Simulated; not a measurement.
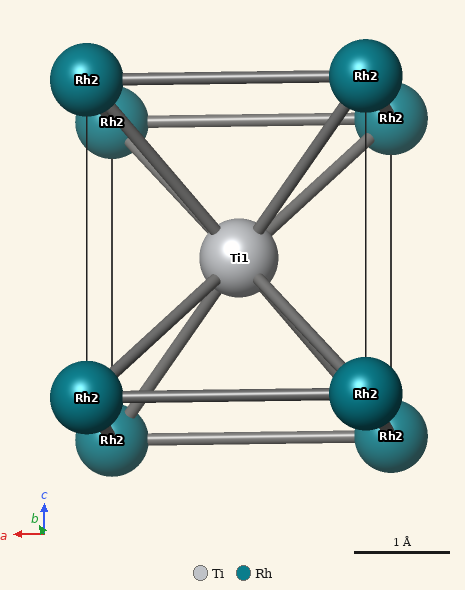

Reference structure: solid TiRh (set up in P4/mmm). A ball-and-stick model of the cell of the calculation, seen from a free direction.

Method: DFT r2SCAN, scalar-relativistic, plane waves, PAW. Set-up: plane-wave cutoff 500 eV; k-point mesh 18 × 18 × 16; occupations gaussian; smearing width 0.1 eV; no spin polarisation.

The variant: Shear of c along a, +4.0 %, is applied. Symmetry leaves the atoms no freedom, so this is a single point.

Input file:
```yaml
crystal:
  lattice:
    - [2.9489728385, 0.0, 0.0]
    - [0.0, 2.9489728385, 0.0]
    - [0.1353674749, 0.0, 3.3841868722]
  atoms:
    - { symbol: Ti, position: [0.5, 0.5, 0.5] }
    - { symbol: Rh, position: [0.0, 0.0, 0.0] }
basis:
  ecutwfc: 500
kpoints:
  mp_grid: { grid: [18, 18, 16] }
hamiltonian:
  xc: r2scan
scf:
  occupations: { method: gaussian, width: 0.1 }
output:
  forces: true
  stress: true
  eigenvalues: true
```

Launched with:
```bash
dft run input.yaml --threads 1 --pin off --max-ram 2560MiB --backend cpu --events-out ev --progress --plain --runs-dir out
```

Q: What is the effect?

A: Some distances before and after: Rh–Ti 2.685 → 2.649 to 2.723 Å. The space group (tolerance 0.01 Å) goes from P4/mmm (No. 123) to P2/m (No. 10). Energy change: +3.8 meV per atom. Pressure: 0.0 GPa before, 0.2 GPa after. The principal stresses (compression positive) are 2.6 GPa along [1 0 −1], −0.2 GPa along b, −1.7 GPa along [3 0 2]. All forces vanish by symmetry. Both are metals.

The changed structure in the same view:

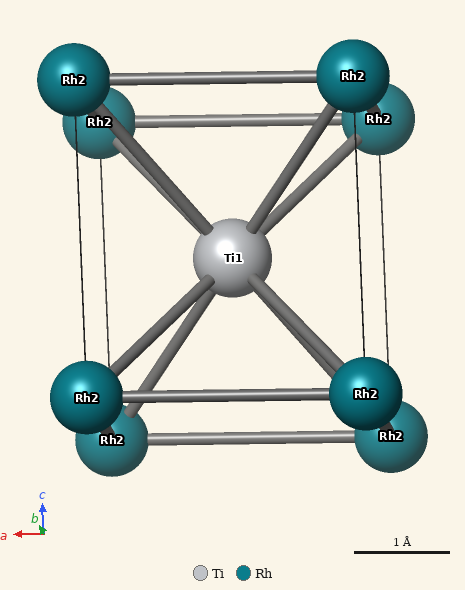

Time and hardware: of two of the runs behind this (r2SCAN single point; inputs of 2 atoms), the shorter needed 33 s of wall time and the longer 97 s, on one thread of Arm Neoverse V2. The hosts were shared, and the program was a development build.
